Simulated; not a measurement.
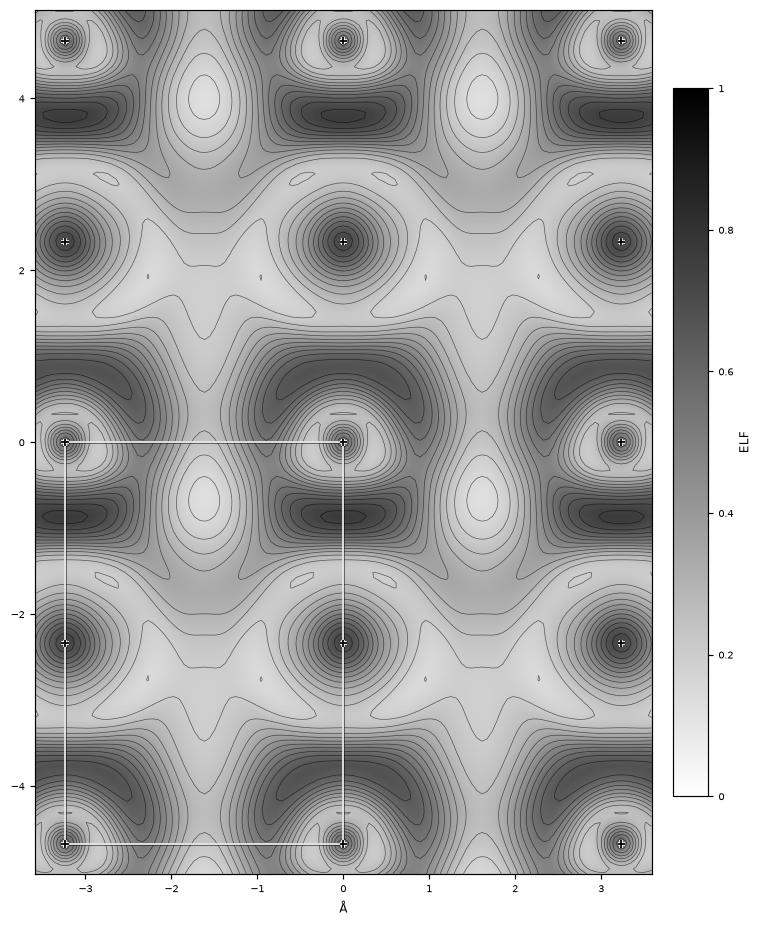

The ELF on a plane through atoms (crosses mark nuclei in the plane).

These are results of an electronic-structure code, DFT PBEsol, scalar-relativistic, plane waves, PAW, not measurements.

Candidates:
A. SiNi, a = 2.99 Å, b = 3.24 Å, c = 4.67 Å, α = 90.00°, β = 90.00°, γ = 90.00°. Space group Pmmn; a cell that goes back to a database of computed crystals (as listed there, or changed since), not necessarily the ambient phase; computed without spin polarisation.
B. ZrC, a = 4.67 Å, b = 4.67 Å, c = 4.67 Å, α = 90.00°, β = 90.00°, γ = 90.00°. Space group Fm-3m; a generated structure, not necessarily the stable one.

Question: Which system is this?

Answer: Candidate A: SiNi on the (100) plane of the conventional cell, which holds Si and Ni. Si–Ni (2.33 Å): the ELF peaks at about 0.70 in the valence shell of Si, 0.9 Å from its nucleus, and is about 0.45 at the midpoint.

Cost: of two timed runs behind this (PBEsol cell relaxation; inputs of 2 to 4 atoms), the shorter took 6.6 s of wall time and the longer 3.1 min, on one thread of Arm Neoverse V1 or Arm Neoverse V2. The hosts were shared, and the program was a development build.
